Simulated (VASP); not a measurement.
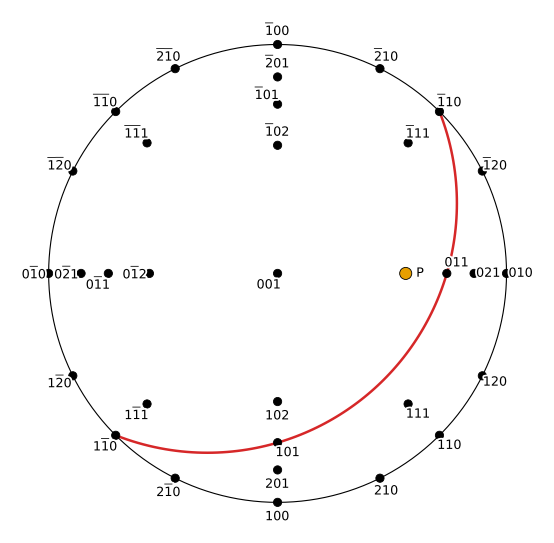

For LaGeIr, the end point of a relaxation with VASP Kohn-Sham DFT of a periodic cell, PBE, VASP PAW PBE potentials, minimal in VASP: stereographic projection of plane normals (upper hemisphere) centred on (0 0 1). Symmetry computed with spglib at a tolerance of 0.002 Å; standard conventional cell.

a = 4.393 Å, b = 4.393 Å, c = 14.322 Å, α = 90.00°, β = 90.00°, γ = 90.00°.

Index the pole marked P.

Answer. P is (0 1 2), 58.5° from the centre.

Which zone does the coloured great circle trace?

Answer. The zone [1 1 −1]: its poles satisfy h + k − l = 0.

What is the angle between the normals of (0 1 0) and (1 0 2), and what are their d_hkl = 1/|g|?

Answer. 90.0°; d = 4.393 Å and 3.745 Å.

Cost: the PBE cell relaxation behind this (6 atoms in its input) needed 37 min (wall time) on one MPI rank of Intel Xeon Platinum 8488C (Sapphire Rapids). The host was shared with other jobs, which can slow a run.
